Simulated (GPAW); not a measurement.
```yaml
crystal:
  lattice:
    - [4.78356, 0.00000, 0.00000]
    - [0.00000, 5.08056, 0.00000]
    - [0.00000, 0.00000, 2.75401]
  atoms:
    - { symbol: Ge, position: [0.00000, 0.75000, 0.06406] }
    - { symbol: Ge, position: [0.50000, 0.25000, 0.56406] }
    - { symbol: Ge, position: [0.00000, 0.25000, 0.93594] }
    - { symbol: Ge, position: [0.50000, 0.75000, 0.43594] }
```

Space group Imma; a structure from a database of computed crystals, not necessarily the ambient phase; computed pressure about 10 GPa in this cell.

These are results of GPAW, Kohn-Sham DFT of a periodic cell, PBE with D3(BJ), GPAW PAW data sets (gpaw-data 1.2.1), not measurements.

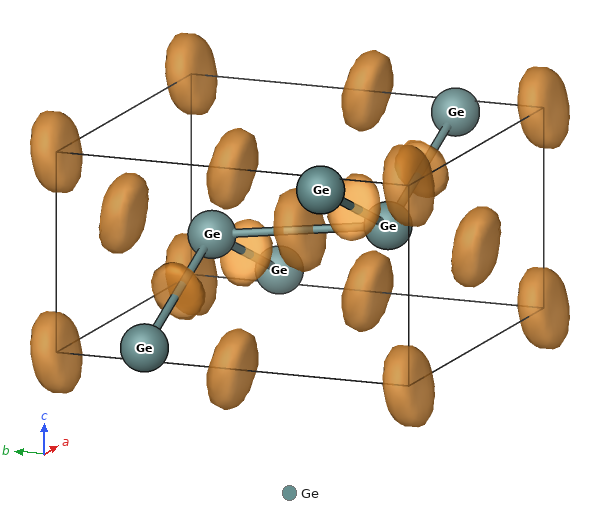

Ge. Isosurface of the electron localisation function at 0.55 (orange), seen at an oblique angle. Only the valence region is drawn (cores and ρ < 0.01 e/Å³ removed). Sticks mark near contacts.

> Where are the electrons localised?

At this value the surface marks out eight regions between bonded Ge–Ge atoms (shared pairs), counted in one cell of 4 atoms. Regions shared between cells count once.

Values along the shortest contacts:
Ge–Ge (2.56 Å): the ELF peaks at about 0.65 between the atoms. Ge–Ge (2.75 Å): the ELF is about 0.50 at the midpoint.

The PBE+D3(BJ) single point behind this (2 atoms in its input) took 32 s of wall time on one thread of AMD EPYC 9R45 (Zen 5). The host was shared, so the time is rough.
